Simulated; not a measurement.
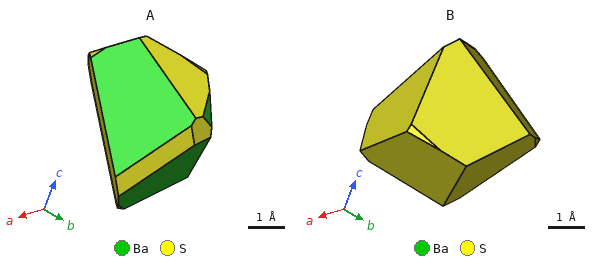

Computed Voronoi cells of the 2 sites of this structure, drawn to one scale and in one orientation; each face has the colour of the neighbour behind it.

BaS2, space group C2/c (No. 15), a = 9.406 Å, b = 4.863 Å, c = 9.181 Å, α = 90.00°, β = 118.14°, γ = 90.00°

| site | Wyckoff | x | y | z |
| --- | --- | --- | --- | --- |
| Ba | 4e | 0.0000 | 0.1401 | 0.7500 |
| S | 8f | 0.6613 | 0.8557 | 0.5199 |

Source: coordinates from a relaxation at fixed volume with DFT PBE, scalar-relativistic, plane waves, PAW.

Q: Which cell belongs to which site?

A: A is S (10 faces above 1 % of the solid angle, 30.5 Å³, facing S 50 %, Ba 50 %); B is Ba (8 faces above 1 % of the solid angle, 31.6 Å³, facing only S).

Run time: the PBE fixed-volume relaxation behind this (6 atoms in its input) took 98 s of wall time on one thread of Arm Neoverse V1. The host was shared, and the program was a development build.
